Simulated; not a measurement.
```cif
data_structure
_symmetry_space_group_name_H-M 'P 1'
_symmetry_Int_Tables_number 1
_cell_length_a 3.0059
_cell_length_b 3.0059
_cell_length_c 14.2279
_cell_angle_alpha 90.000
_cell_angle_beta 90.000
_cell_angle_gamma 120.000
_cell_volume 111.33
loop_
_atom_site_label
_atom_site_type_symbol
_atom_site_fract_x
_atom_site_fract_y
_atom_site_fract_z
_atom_site_occupancy
W1 W 0.00000 0.00000 0.00000 1
W2 W 0.66667 0.33333 0.33333 1
W3 W 0.33333 0.66667 0.66667 1
N1 N 0.00000 0.00000 0.26020 1
N2 N 0.66667 0.33333 0.59353 1
N3 N 0.33333 0.66667 0.92686 1
N4 N 0.66667 0.33333 0.07314 1
N5 N 0.33333 0.66667 0.40647 1
N6 N 0.00000 0.00000 0.73980 1
```

Space group R-3m.

These are results of DFT PBE+D3(BJ), spin-orbit coupling, plane waves, PAW, not measurements.

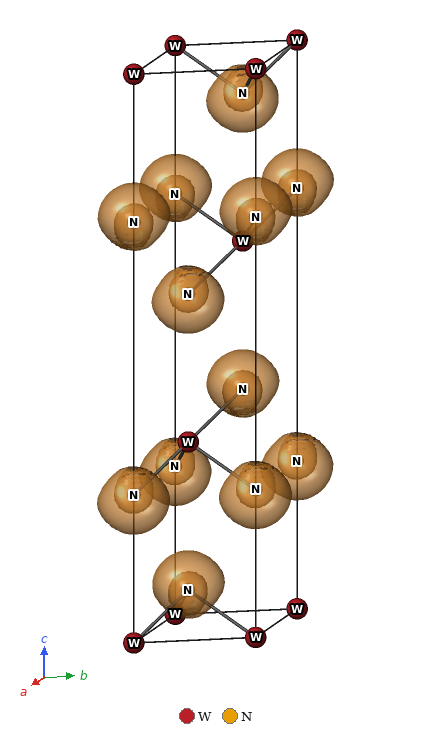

WN$_{2}$. Isosurface of the ELF at 0.75 (orange), seen slightly off an axis. Only the valence region is drawn (cores and ρ < 0.01 e/Å³ removed). Sticks mark near contacts.

### Identify the bonds, lone pairs and shells in this picture.

At this value the surface marks out six regions wrapped around N (the valence shell of each), counted in one cell of 9 atoms. Any copies at cell faces, edges or corners count once. Profiles from the grid: W–N (2.02 Å): the ELF peaks at about 0.80 in the valence shell of N, 0.6 Å from its nucleus, and drops to about 0.25 between the two atoms.

Time and hardware: the PBE+D3(BJ) single point with spin-orbit coupling behind this (3 atoms in its input) took 2.2 min (wall time) on one thread of Intel Xeon at 2.5 GHz (Skylake/Cascade Lake), with a peak memory of 0.64 GiB. Launch command: `dft run input.yaml --threads 1 --pin off --max-ram 2560MiB --backend cpu --events-out ev --progress --plain --runs-dir out`. The host was shared, so the time is rough. The program was a development build.
